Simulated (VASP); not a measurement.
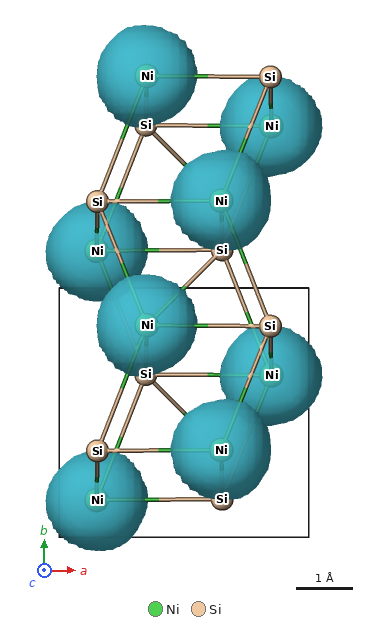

*SiNi. Isosurface of the valence pseudo-density at 0.5 e/Å³ (cyan), seen along the c axis. Sticks mark near contacts.*

Space group P2₁3; a cell that goes back to a database of computed crystals (as listed there, or changed since), not necessarily the ambient phase; spin-polarised.

Level of theory: Kohn-Sham DFT of a periodic cell, PBE, VASP PAW PBE potentials, recommended in VASP 6.6.1.

In a PAW calculation such maps are meaningful between the atoms, not at the nuclei.

```
Ni Si
1.0
     4.50369    0.00000    0.00000
     0.00000    4.50369    0.00000
     0.00000    0.00000    4.50369
Ni Si
4 4
Direct
  0.14950 0.14950 0.14950
  0.64950 0.35050 0.85050
  0.85050 0.64950 0.35050
  0.35050 0.85050 0.64950
  0.84683 0.84683 0.84683
  0.34683 0.65317 0.15317
  0.15317 0.34683 0.65317
  0.65317 0.15317 0.34683
```

What does this surface tell about the bonding?

At this value the density breaks into separate islands; it holds about 55 % of the electrons treated as valence. It bridges none of the near contacts. It is pinched off along the shortest Si–Ni (2.36 Å) and Si–Ni (2.41 Å) contacts. On the grid the lowest density along these lines, outside the cores, is 0.41 e/Å³ (Si–Ni, 2.36 Å) and 0.4 e/Å³ (Si–Ni, 2.41 Å).

Time and hardware: the VASP run behind this (8 atoms in its input) took 1.7 min on one MPI rank of Intel Xeon Platinum 8375C (Ice Lake). The command was `mpirun -np 1 vasp_std > vasp.out`. The host was shared with other jobs.
